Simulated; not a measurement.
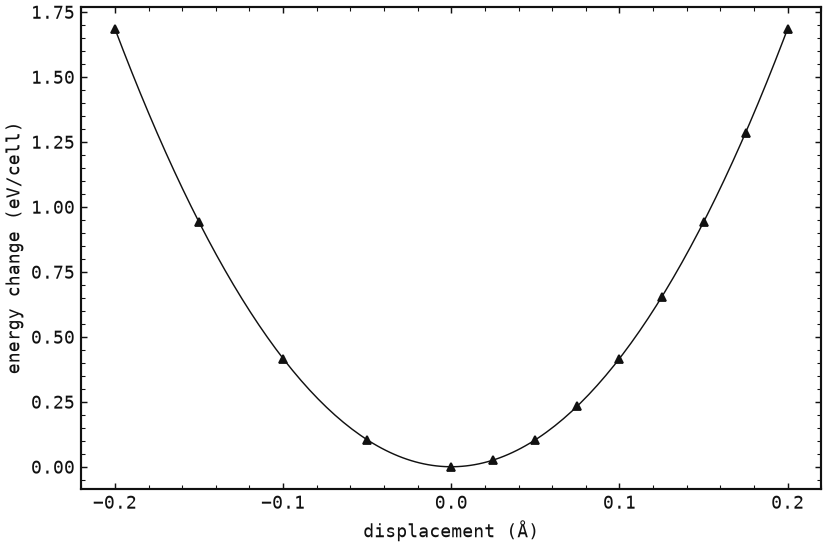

The figure shows the energy change against displacement for BN, space group P6_3/mmc (No. 194).

The given structure:
```xyz
4
Lattice="2.5040 0.0000 0.0000 -1.2520 2.1685 0.0000 0.0000 0.0000 6.6612" Properties=species:S:1:pos:R:3 pbc="T T T"
B     0.0000    1.4457    1.6653
B     1.2520    0.7228    4.9959
N     0.0000    1.4457    4.9959
N     1.2520    0.7228    1.6653
```

Calculation: all atoms of one element of a crystal moved along a line, all else fixed, by plane-wave density functional theory with PAW datasets, free energies less that of the undisturbed cell, pressure positive in compression; scalar-relativistic. Level: PBE with D3(BJ), no spin polarisation.

- wave cutoff: 420 eV
- k mesh: 12×12×4
- occupations: Gaussian
- smearing width: 0.05 eV
- k shift: (0, 0, 0) (mesh steps)
- start: as given
- moved element: B
- direction: (−0.5, −0.866, 0) (Cartesian unit vector)

The points at displacement −0.15, −0.05, 0.1 and 0.2 follow from computed ones by symmetry.

From this curve and the settings, what does the calculation give for the force along the direction (sum over moved atoms), pressure and gap on the k mesh at the same points?

The force along the direction (sum over moved atoms) falls from 17.1 eV/Å at displacement −0.200 Å to −17.1 eV/Å at 0.200 Å, and changes sign near 0.000 Å. The pressure goes from 16.1 GPa at displacement −0.200 Å to 16.1 GPa at 0.200 Å, not monotonically, with a low of 0.6 GPa at 0.000 Å. The gap on the k mesh stays open and runs from 2.900 eV at displacement −0.200 Å to 2.900 eV at 0.200 Å, with its largest value, 4.289 eV, at 0.000 Å.

| displacement (Å) | force along the direction (sum over moved atoms) (eV/Å) | pressure (GPa) | gap on the k mesh (eV) |
| --- | --- | --- | --- |
| −0.200 | 17.1 | 16.1 | 2.900 |
| −0.150 | 12.7 | 9.3 | 3.558 |
| −0.100 | 8.4 | 4.5 | 4.137 |
| −0.050 | 4.2 | 1.6 | 4.248 |
| 0.000 | 0.0 | 0.6 | 4.289 |
| 0.025 | −2.1 | 0.9 | 4.278 |
| 0.050 | −4.2 | 1.6 | 4.248 |
| 0.075 | −6.2 | 2.8 | 4.195 |
| 0.100 | −8.4 | 4.5 | 4.137 |
| 0.125 | −10.5 | 6.6 | 3.912 |
| 0.150 | −12.7 | 9.3 | 3.558 |
| 0.175 | −14.9 | 12.5 | 3.213 |
| 0.200 | −17.1 | 16.1 | 2.900 |

Note: reference crystal is not relaxed.

Time and hardware: 9 of the runs behind this (PBE+D3(BJ) single point; inputs of 4 atoms) took 2.4 to 9.8 s of wall time each (median 7.1 s), on one thread of Intel Xeon at 2.7 GHz. Launch command: `dft run input.yaml --threads 1 --pin off --max-ram 2560MiB --backend cpu --events-out ev --progress --plain --runs-dir out`. The hosts were shared, so the times are rough. The program was a development build.
